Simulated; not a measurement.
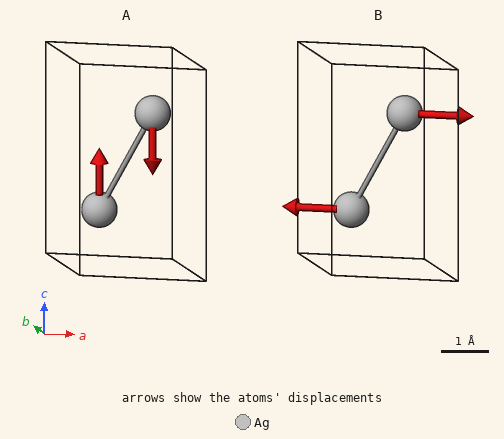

Modes of solid Ag relaxed at 5 GPa, space group P6₃/mmc (No. 194), at the zone centre (one member of each degenerate set). Displacements are drawn as red arrows; their common scale and sign are arbitrary. Style: ball-and-stick. Shown: the cell of the calculation, slightly off an axis.

Theory: DFT LDA, scalar-relativistic, plane waves, PAW.

The frequencies depend somewhat on the k-mesh and the smearing.

### Which are infrared-active and which Raman-active?

A is B₁g, silent by symmetry (neither infrared- nor Raman-active) (204 cm⁻¹). B is E₂g, Raman-active by symmetry (79 cm⁻¹). The crystal has a centre of inversion, so no mode is both. In a metal the free carriers screen the infrared response.

Cost: the LDA phonon run behind this took 77 s of wall time on one thread of AMD EPYC 7R43 (Zen 3), with a peak memory of 1.3 GiB. The host was shared, so the time is rough. The program was a development build.
